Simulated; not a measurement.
IF₇: geometry relaxation (part 1 of 3)

IF₇ (Aea2, 16 atoms in the cell), computed with DFT, r2SCAN, plane-wave PAW, default files, scalar-relativistic, no spin polarisation.

The structure derives from a Materials Project entry. It belongs to a series of runs on one base structure; here: functional r2SCAN, ions relaxed at fixed cell.

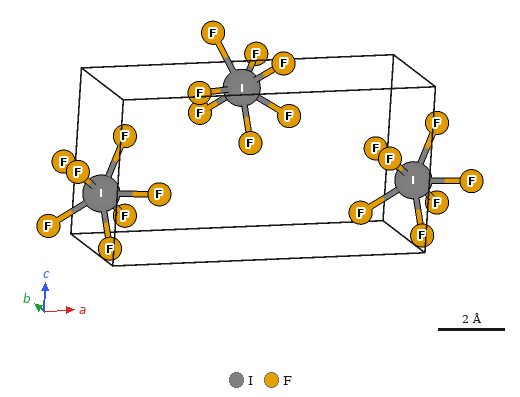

*The starting structure (ball-and-stick view of the cell of the calculation, seen slightly off an axis).*

Near neighbours in the crystal (not all of them lie inside the picture): I has 7 F at 1.85 to 1.90 Å; F has 1 I at 1.85 to 1.90 Å.

**Results in brief**

| quantity | value |
| --- | --- |
| outcome | converged |
| space group (tolerance 0.01 Å) | Aea2 (41) |
| electrons treated | 132 |
| free energy | −26374.7826 eV |
| Fermi energy | −0.689 eV |
| gap on the k-point mesh | 2.73 eV |
| pressure | −0.41 GPa |
| final volume | 295.29 Å³ |
| field gradient V_zz (10²¹ V/m²) | I 7.23, I 7.23, F 25.75, F 25.74, F 25.74, F 24.95, F 24.95, F 24.95 (the first 8 of 16 sites) |
| largest force (length of the vector) at the end | 0.021 eV/Å |
| final cell | a = 9.788 Å, b = 5.584 Å, c = 5.584 Å, α = 104.62°, β = 90.00°, γ = 90.00° |
| hardware | 4 threads of Arm Neoverse N1, 54 GiB of memory available, shared host |
| wall time | 7.5 min (CPU time 30 min) |
| peak memory | 1.9 GiB |

**Notes**

Warnings of the run: the field gradients leave out spin–orbit coupling; the SCF threshold is looser than advised for the printed stress.

**Input**
```yaml
crystal:
  lattice:
    - [9.787974, 0.0, 0.0]
    - [0.0, 4.418435, 3.413967]
    - [0.0, -4.418435, 3.413967]
  atoms:
    - { symbol: I, position: [0.0, 0.365969, 0.365969] }
    - { symbol: I, position: [0.5, 0.865969, 0.865969] }
    - { symbol: F, position: [0.160605, 0.179925, 0.383925] }
    - { symbol: F, position: [0.583705, 0.177803, 0.004523] }
    - { symbol: F, position: [0.916295, 0.677803, 0.504523] }
    - { symbol: F, position: [0.604599, 0.690265, 0.038565] }
    - { symbol: F, position: [0.395401, 0.038565, 0.690265] }
    - { symbol: F, position: [0.104599, 0.538565, 0.190265] }
    - { symbol: F, position: [0.895401, 0.190265, 0.538565] }
    - { symbol: F, position: [0.660605, 0.883925, 0.679925] }
    - { symbol: F, position: [0.0, 0.087224, 0.087224] }
    - { symbol: F, position: [0.083705, 0.504523, 0.677803] }
    - { symbol: F, position: [0.5, 0.587224, 0.587224] }
    - { symbol: F, position: [0.339395, 0.679925, 0.883925] }
    - { symbol: F, position: [0.839395, 0.383925, 0.179925] }
    - { symbol: F, position: [0.416295, 0.004523, 0.177803] }
kpoints:
  mp_grid: { grid: [3, 5, 5] }
scf:
  occupations: { method: fermi_dirac, width: 0.01 }
hamiltonian:
  xc: r2scan
  pseudopotentials: { kind: paw }
output:
  forces: true
  stress: true
  populations: true
  efg: { quadrupole_moments_barn: { I: -0.68822 }, contact_densities: true }
  write_density: true
  write_potential: true
  elf: true
  volumetric_format: npy
relax:
  f_tol: 0.02
  max_steps: 60
```

Launch command:
```bash
dft run input.yaml --threads 4 --pin off --max-ram 8192MiB --backend cpu --events-out ev --progress --plain --runs-dir out
```

**Output**
```
Warning: output.stress: scf.convergence.dr2_threshold = 1e-7 eV (the SCF's general default) is looser than the 1.6e-9 eV advised for a printed stress (1e-10 eV for each atom of the cell: 16). What an SCF threshold leaves in a stress goes as its square root, and in the free energy as the threshold itself, and one threshold admits the most on a small cell: of the crystals measured, under no hybrid functional and no lock of the moments, on runs that ended without the residual-converged pass, on stresses that held no estimate of that error, the worst erred by over 100 MPa in a component at 1e-7 eV an atom and by under 5 at 1e-10. Every solve of this run answers to scf.convergence.dr2_threshold, and the tensor of one is reported: a single SCF on the reported geometry and on this run's grids (its basis.xc_grid and basis.ecutrho_ratio typed), with scf.convergence.dr2_threshold at 1.6e-9 eV or tighter, prints it and tightens no other solve. Else set scf.convergence.dr2_threshold to 1.6e-9 eV or tighter. The threshold is an SCF's pass mark: one that does not reach it within its budget of iterations ends unconverged, or closes short of it on a stop that the run arms, and scf.convergence.dr2_threshold's page says what that costs each kind of run
I: output.efg is read without spin–orbit coupling, which moves field gradients at and beside such atoms by some per cent and up to a factor of two; PAW files take it under magnetization.noncollinear and magnetization.spin_orbit
Engine: dft, aarch64-unknown-linux-gnu
Pseudopotentials: kind: paw
Pseudopotential: I, paw, valence charge 17, recommended cutoff 500 eV (meta_gga), I.paw
Pseudopotential: F, paw, valence charge 7, recommended cutoff 500 eV (meta_gga), F.paw
Functional definition: r2SCAN
  parameter k0 = 0.174
  parameter k1 = 0.065
  parameter a1 = 4.9479
  exchange = r2scan_x(k0 = k0, k1 = k1, a1 = a1)
  correlation = r2scan_c
Crystal: 16 atoms, lattice volume = 295.291 Å³
Basis set: ecut = 500 eV, 7499 PW (Γ), exchange–correlation on 288×180×180 points (64 copies of the dense FFT grid, shifted against one another)
Bands: 82, of which v1, the nominal top of the filled ones, is band 66 counted from 1 (65 counted from 0)
Symmetry: 4 space group operations
Space group: Aea2 (ITA 41), of the structure as read, at distance tolerance 6.7e-5 Å
k-points: 18 of 75 (time reversal used)
Non-local potential: I, projectors of the file, l = 0: 2, l = 1: 2, l = 2: 2, l = 3: 2
Non-local potential: F, projectors of the file, l = 0: 2, l = 1: 2, l = 2: 1
PAW form: soft (Blöchl's): semilocal exchange-correlation on the pseudo side does not see the compensation charge
PAW frozen core: I, regenerated for the run's functional (the file was generated under x = pbe(κ = 0.804, μ = 0.2195149727645171), c = pbe(β = 0.06672455060314922))
PAW frozen core: F, regenerated for the run's functional (the file was generated under x = pbe(κ = 0.804, μ = 0.2195149727645171), c = pbe(β = 0.06672455060314922))
PAW one-centre angular grid: I, 590 points (default); XC on 160 Gauss nodes
PAW one-centre angular grid: F, 302 points (default); XC on 160 Gauss nodes
Initial density: superposition of atomic densities (neutral atoms: chi_scale 0, normalization atom), corrected by the library's trained network
Initial wavefunctions: pseudopotential atomic-orbital guess
Functional: x = r2scan, c = r2scan; τ floored in thin density (d = 2e-4 eV/Å³)
SCF iter   1: F=—  HF=-26374.436362 eV  |F-HF|=—  |Δ(HF+E_count)|=         —  Δρ=1.30e-2  dr2=4.39e-1  dr2_τ=7.68e-1  ethr=1.77e-3  ⟨swp⟩=7.0  Hψ=7339  notcnv=0  defer=42
preconditioner: auto → Resta (q_TF=auto, 2.386 Å⁻¹)  ε∞=2.6  [insulator: Δε(μ)=2.466 eV  Ē_g=18.301 eV  σ=0.010 eV  W_gap=1.00  n_scr=62 (ndim 8)  ℏωp=22.9 eV  f_vac=0.414  D(μ)=0.00/eV (n_scr^D=0)  ε∞_Penn≈2.6]
SCF iter   2: F=—  HF=-26374.583954 eV  |F-HF|=—  |Δ(HF+E_count)|=   1.48e-1  Δρ=6.70e-3  dr2=5.23e-2  dr2_τ=1.06e-2  ethr=3.33e-4  ⟨swp⟩=3.0  Hψ=2974  notcnv=0  defer=141
SCF iter   3: F=—  HF=-26374.588147 eV  |F-HF|=—  |Δ(HF+E_count)|=   4.19e-3  Δρ=2.92e-3  dr2=1.41e-2  dr2_τ=1.37e-3  ethr=3.96e-5  ⟨swp⟩=2.6  Hψ=2309  notcnv=0  defer=141
SCF iter   4: F=—  HF=-26374.590355 eV  |F-HF|=—  |Δ(HF+E_count)|=   2.21e-3  Δρ=9.94e-4  dr2=1.81e-3  dr2_τ=2.14e-4  ethr=1.07e-5  ⟨swp⟩=3.1  Hψ=2559  notcnv=0  defer=141
SCF iter   5: F=—  HF=-26374.590311 eV  |F-HF|=—  |Δ(HF+E_count)|=   4.37e-5  Δρ=2.27e-4  dr2=1.17e-4  dr2_τ=9.62e-6  ethr=1.37e-6  ⟨swp⟩=2.0  Hψ=2482  notcnv=0  defer=141
SCF iter   6: F=—  HF=-26374.590508 eV  |F-HF|=—  |Δ(HF+E_count)|=   1.96e-4  Δρ=5.43e-5  dr2=1.05e-5  dr2_τ=8.10e-7  ethr=8.83e-8  ⟨swp⟩=2.0  Hψ=2084  notcnv=0  defer=141
SCF iter   7: F=-26374.590537 eV  HF=-26374.590538 eV  |F-HF|=7.52e-7  |Δ(HF+E_count)|=   3.02e-5  Δρ=4.88e-5  dr2=4.75e-6  dr2_τ=3.89e-7  ethr=7.58e-9  ⟨swp⟩=10.0  Hψ=12707  notcnv=0
SCF 1 converged in 7 iterations: F = -26374.590537 eV  dr2 = 4.75e-6
  greatest PAW one-centre occupation: 0.999 electrons in one spin orbital (limit 2), on the I atom at site 0 (counted from 0), in its partial waves of l = 2
relax step   1: F+E_penalty+E_count = -26374.59053736 eV  Δ(F+E_penalty+E_count) = +0.000e0 eV  max|allowed force component| = 6.643e-1 eV/Å  Δτ_max = 0.0000 Å  (7 SCF iters, dr2 threshold 1.00e-5 eV, accepted)
Initial density: handed on by an earlier stage of this run
Initial wavefunctions: those handed on with the density
iter 1 solved again at ethr=2.48e-5 eV; its pass at ethr=3.10e-3 eV (dr2=3.28e-2 eV) is discarded
SCF iter   1: F=—  HF=-26374.516150 eV  |F-HF|=—  |Δ(HF+E_count)|=         —  Δρ=8.33e-3  dr2=3.43e-2  dr2_τ=4.81e-1  ethr=2.48e-5  ⟨swp⟩=3.0  Hψ=5122  notcnv=0  defer=141
preconditioner: auto → Resta (q_TF=auto, 2.386 Å⁻¹)  ε∞=2.5  [insulator: Δε(μ)=2.596 eV  Ē_g=18.374 eV  σ=0.010 eV  W_gap=1.00  n_scr=62 (ndim 8)  ℏωp=22.9 eV  f_vac=0.428  D(μ)=0.00/eV (n_scr^D=0)  ε∞_Penn≈2.5]
SCF iter   2: F=—  HF=-26374.707037 eV  |F-HF|=—  |Δ(HF+E_count)|=   1.91e-1  Δρ=3.97e-3  dr2=6.31e-3  dr2_τ=2.06e-3  ethr=2.48e-5  ⟨swp⟩=3.1  Hψ=2605  notcnv=0  defer=141
SCF iter   3: F=—  HF=-26374.711259 eV  |F-HF|=—  |Δ(HF+E_count)|=   4.22e-3  Δρ=9.40e-4  dr2=7.18e-4  dr2_τ=1.80e-4  ethr=4.78e-6  ⟨swp⟩=2.0  Hψ=2152  notcnv=0  defer=141
SCF iter   4: F=—  HF=-26374.711513 eV  |F-HF|=—  |Δ(HF+E_count)|=   2.54e-4  Δρ=2.72e-4  dr2=8.83e-5  dr2_τ=1.27e-5  ethr=5.44e-7  ⟨swp⟩=2.0  Hψ=2373  notcnv=0  defer=141
SCF iter   5: F=—  HF=-26374.711533 eV  |F-HF|=—  |Δ(HF+E_count)|=   1.93e-5  Δρ=1.03e-4  dr2=1.87e-5  dr2_τ=1.99e-6  ethr=2.09e-8  ⟨swp⟩=10.0  Hψ=12928  notcnv=0
SCF iter   6: F=-26374.711539 eV  HF=-26374.711537 eV  |F-HF|=1.51e-6  |Δ(HF+E_count)|=   4.51e-6  Δρ=2.90e-5  dr2=2.51e-6  dr2_τ=2.17e-7  ethr=1.42e-8  ⟨swp⟩=9.5  Hψ=12189  notcnv=0
SCF 2 converged in 6 iterations: F = -26374.711539 eV  dr2 = 2.51e-6
[... from here on the iterations of each SCF are left out, up to the last one ...]
relax step   2: F+E_penalty+E_count = -26374.71153859 eV  Δ(F+E_penalty+E_count) = -1.210e-1 eV  max|allowed force component| = 2.218e-1 eV/Å  Δτ_max = 0.0273 Å  (6 SCF iters, dr2 threshold 2.76e-5 eV, accepted)
preconditioner: auto → Resta (q_TF=auto, 2.386 Å⁻¹)  ε∞=2.5  [insulator: Δε(μ)=2.731 eV  Ē_g=18.508 eV  σ=0.010 eV  W_gap=1.00  n_scr=62 (ndim 8)  ℏωp=22.9 eV  f_vac=0.432  D(μ)=0.00/eV (n_scr^D=0)  ε∞_Penn≈2.5]
SCF 3 converged in 6 iterations: F = -26374.728880 eV  dr2 = 1.84e-6
relax step   3: F+E_penalty+E_count = -26374.72887961 eV  Δ(F+E_penalty+E_count) = -1.734e-2 eV  max|allowed force component| = 3.666e-2 eV/Å  Δτ_max = 0.0301 Å  (6 SCF iters, dr2 threshold 3.08e-6 eV, accepted)
preconditioner: auto → Resta (q_TF=auto, 2.386 Å⁻¹)  ε∞=2.5  [insulator: Δε(μ)=2.718 eV  Ē_g=18.428 eV  σ=0.010 eV  W_gap=1.00  n_scr=62 (ndim 8)  ℏωp=22.9 eV  f_vac=0.433  D(μ)=0.00/eV (n_scr^D=0)  ε∞_Penn≈2.5]
SCF 4 converged in 9 iterations: F = -26374.743903 eV  dr2 = 2.32e-8
relax step   4: F+E_penalty+E_count = -26374.74390335 eV  Δ(F+E_penalty+E_count) = -1.502e-2 eV  max|allowed force component| = 1.795e-1 eV/Å  Δτ_max = 0.1149 Å  (9 SCF iters, accepted)
preconditioner: auto → Resta (q_TF=auto, 2.386 Å⁻¹)  ε∞=2.6  [insulator: Δε(μ)=2.622 eV  Ē_g=18.254 eV  σ=0.010 eV  W_gap=1.00  n_scr=62 (ndim 8)  ℏωp=22.9 eV  f_vac=0.433  D(μ)=0.00/eV (n_scr^D=0)  ε∞_Penn≈2.6]
SCF 5 converged in 8 iterations: F = -26374.758580 eV  dr2 = 8.85e-7
  Residual-converged pass: ⟨swp⟩=1.0  Hψ=1548  notcnv=0  max |occ|·‖R‖ = 7.0e-9 eV (tolerance 1.0e-8 eV)  dr2=8.85e-7  dr2_τ=8.32e-8  dr2_onsite=5.06e-8  max |Δocc| = 0.0e0
relax step   5: F+E_penalty+E_count = -26374.75857986 eV  Δ(F+E_penalty+E_count) = -1.468e-2 eV  max|allowed force component| = 2.167e-1 eV/Å  Δτ_max = 0.1951 Å  (8 SCF iters, dr2 threshold 2.01e-6 eV, accepted)
preconditioner: auto → Resta (q_TF=auto, 2.386 Å⁻¹)  ε∞=2.5  [insulator: Δε(μ)=2.666 eV  Ē_g=18.436 eV  σ=0.010 eV  W_gap=1.00  n_scr=62 (ndim 8)  ℏωp=22.9 eV  f_vac=0.435  D(μ)=0.00/eV (n_scr^D=0)  ε∞_Penn≈2.5]
SCF 6 converged in 6 iterations: F = -26374.770984 eV  dr2 = 7.53e-6
relax step   6: F+E_penalty+E_count = -26374.77098400 eV  Δ(F+E_penalty+E_count) = -1.240e-2 eV  max|allowed force component| = 1.847e-1 eV/Å  Δτ_max = 0.0627 Å  (6 SCF iters, dr2 threshold 4.69e-5 eV, accepted)
preconditioner: auto → Resta (q_TF=auto, 2.386 Å⁻¹)  ε∞=2.5  [insulator: Δε(μ)=2.727 eV  Ē_g=18.461 eV  σ=0.010 eV  W_gap=1.00  n_scr=62 (ndim 8)  ℏωp=22.9 eV  f_vac=0.436  D(μ)=0.00/eV (n_scr^D=0)  ε∞_Penn≈2.5]
SCF 7 converged in 7 iterations: F = -26374.780380 eV  dr2 = 6.31e-7
relax step   7: F+E_penalty+E_count = -26374.78038041 eV  Δ(F+E_penalty+E_count) = -9.396e-3 eV  max|allowed force component| = 3.285e-2 eV/Å  Δτ_max = 0.1086 Å  (7 SCF iters, dr2 threshold 2.48e-5 eV, accepted)
preconditioner: auto → Resta (q_TF=auto, 2.386 Å⁻¹)  ε∞=2.5  [insulator: Δε(μ)=2.731 eV  Ē_g=18.529 eV  σ=0.010 eV  W_gap=1.00  n_scr=62 (ndim 8)  ℏωp=22.9 eV  f_vac=0.437  D(μ)=0.00/eV (n_scr^D=0)  ε∞_Penn≈2.5]
SCF 8 converged in 8 iterations: F = -26374.781778 eV  dr2 = 5.57e-8
relax step   8: F+E_penalty+E_count = -26374.78177819 eV  Δ(F+E_penalty+E_count) = -1.398e-3 eV  max|allowed force component| = 4.951e-3 eV/Å  Δτ_max = 0.0327 Å  (8 SCF iters, accepted)
preconditioner: auto → Resta (q_TF=auto, 2.386 Å⁻¹)  ε∞=2.5  [insulator: Δε(μ)=2.727 eV  Ē_g=18.479 eV  σ=0.010 eV  W_gap=1.00  n_scr=62 (ndim 8)  ℏωp=22.9 eV  f_vac=0.436  D(μ)=0.00/eV (n_scr^D=0)  ε∞_Penn≈2.5]
SCF 9 converged in 8 iterations: F = -26374.782572 eV  dr2 = 9.04e-8
relax step   9: F+E_penalty+E_count = -26374.78257181 eV  Δ(F+E_penalty+E_count) = -7.936e-4 eV  max|allowed force component| = 1.584e-2 eV/Å  Δτ_max = 0.0611 Å  (8 SCF iters, accepted)
NSCF: frozen V_eff on 18 k-points
the band table was solved once a step of the walk had ended and its energy, with any forces and stress, was formed, with the checks that follow a solve (8218 applications of the Hamiltonian). They found nothing against the state; the energy, forces and stress were not computed again (output.eigenvalues in the input reference)
iter 1 solved again at ethr=6.84e-11 eV; its pass at ethr=3.10e-3 eV (dr2=9.03e-8 eV) is discarded
SCF iter   1: F=—  HF=-26374.782572 eV  |F-HF|=—  |Δ(HF+E_count)|=         —  Δρ=7.00e-6  dr2=9.04e-8  dr2_τ=1.04e-8  ethr=6.84e-11  ⟨swp⟩=1.0  Hψ=4157  notcnv=0
preconditioner: auto → Resta (q_TF=auto, 2.386 Å⁻¹)  ε∞=2.5  [insulator: Δε(μ)=2.731 eV  Ē_g=18.512 eV  σ=0.010 eV  W_gap=1.00  n_scr=62 (ndim 8)  ℏωp=22.9 eV  f_vac=0.436  D(μ)=0.00/eV (n_scr^D=0)  ε∞_Penn≈2.5]
SCF iter   2: F=-26374.782572 eV  HF=-26374.782572 eV  |F-HF|=1.99e-8  |Δ(HF+E_count)|=   1.69e-8  Δρ=2.57e-6  dr2=1.63e-8  dr2_τ=2.81e-9  ethr=6.84e-11  ⟨swp⟩=8.0  Hψ=8773  notcnv=0
SCF 10 converged in 2 iterations: F = -26374.782572 eV  dr2 = 1.63e-8
```

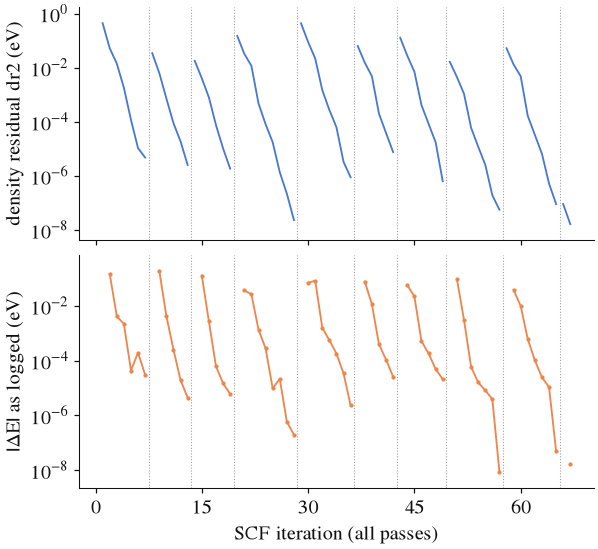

*Convergence of the self-consistent field: density residual dr2 and size of the energy change against the SCF iteration. Dotted lines part the SCF passes that the log prints in full.*

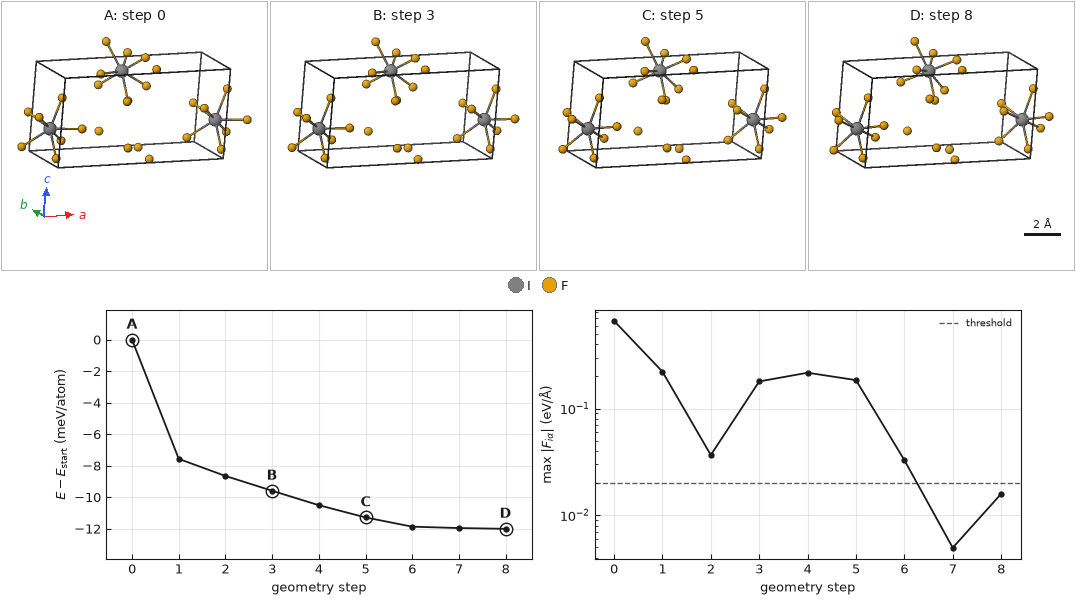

*Frames of the relaxation (ball-and-stick view of the cell of the calculation, with bonded neighbours outside it, seen slightly off an axis) above the curves, on which the letters mark them (the first geometry is step 0 here and step 1 in the log).*
